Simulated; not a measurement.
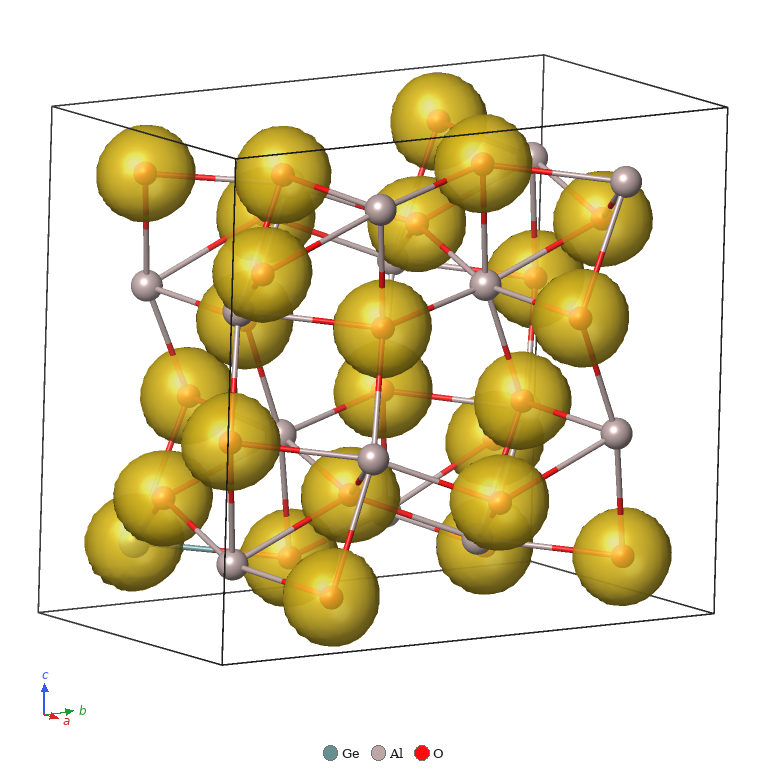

Figure. Al₁₅GeO₂₄ (cell with a defect). Isosurface of the valence electron density at 1.5 e/Å³ (yellow), seen slightly off an axis. Sticks mark near contacts.

Spin-polarised.

The calculation used an electronic-structure code, DFT PBE, scalar-relativistic, plane waves, PAW.

Core electrons are frozen (PAW), and the valence fields are smoothed inside the atomic spheres.

```
Ge Al O
1.0
    -4.80860   -2.77625    4.37491
     4.80860   -2.77625    4.37491
     0.00000    5.55249    4.37491
Ge Al O
1 15 24
Direct
  0.13943 0.13943 0.13943
  0.64748 0.64696 0.14712
  0.64696 0.14712 0.64748
  0.14712 0.64748 0.64696
  0.35163 0.35163 0.35163
  0.84757 0.84906 0.35510
  0.84906 0.35510 0.84757
  0.35510 0.84757 0.84906
  0.64869 0.64869 0.64869
  0.14912 0.14697 0.64632
  0.14697 0.64632 0.14912
  0.64632 0.14912 0.14697
  0.85263 0.85263 0.85263
  0.35428 0.35456 0.84837
  0.35456 0.84837 0.35428
  0.84837 0.35428 0.35456
  0.40415 0.59838 0.74903
  0.90432 0.09756 0.75195
  0.90094 0.59517 0.24965
  0.41110 0.09378 0.25921
  0.40488 0.25276 0.59429
  0.90251 0.74831 0.59873
  0.88482 0.26293 0.09475
  0.40402 0.75414 0.09733
  0.59838 0.74903 0.40415
  0.09378 0.25921 0.41110
  0.09756 0.75195 0.90432
  0.59517 0.24965 0.90094
  0.74903 0.40415 0.59838
  0.24965 0.90094 0.59517
  0.25921 0.41110 0.09378
  0.75195 0.90432 0.09756
  0.25276 0.59429 0.40488
  0.75414 0.09733 0.40402
  0.74831 0.59873 0.90251
  0.26293 0.09475 0.88482
  0.59429 0.40488 0.25276
  0.09475 0.88482 0.26293
  0.09733 0.40402 0.75414
  0.59873 0.90251 0.74831
```

**How is the density connected at this value?**

At this value the density breaks into separate islands; it holds about 50 % of the electrons treated as valence (semicore included). It bridges none of the near contacts. It is pinched off along the sampled Al–O (1.84 Å), Ge–O (1.98 Å), Al–O (1.92 Å) and Al–O (1.97 Å) contacts. On the grid the lowest density along these lines, outside the cores, is 0.53 e/Å³ (Al–O, 1.84 Å), 0.66 e/Å³ (Ge–O, 1.98 Å), 0.45 e/Å³ (Al–O, 1.92 Å) and 0.41 e/Å³ (Al–O, 1.97 Å).

**Metal or insulator at this level of theory?**

It is gapped, with a Kohn–Sham gap of 0.44 eV at the computed k-points (the band edges may lie off the mesh, which would make the gap smaller).

Cost: the PBE relaxation behind this (40 atoms in its input) took 35 s on 8 threads of Arm Neoverse V1, with a peak memory of 1.2 GiB. Launch command: `dft run input.yaml --threads 8 --pin off --max-ram 16384MiB --backend cpu --events-out ev --progress --plain --runs-dir out`. The host was shared with other jobs. The program was a development build.
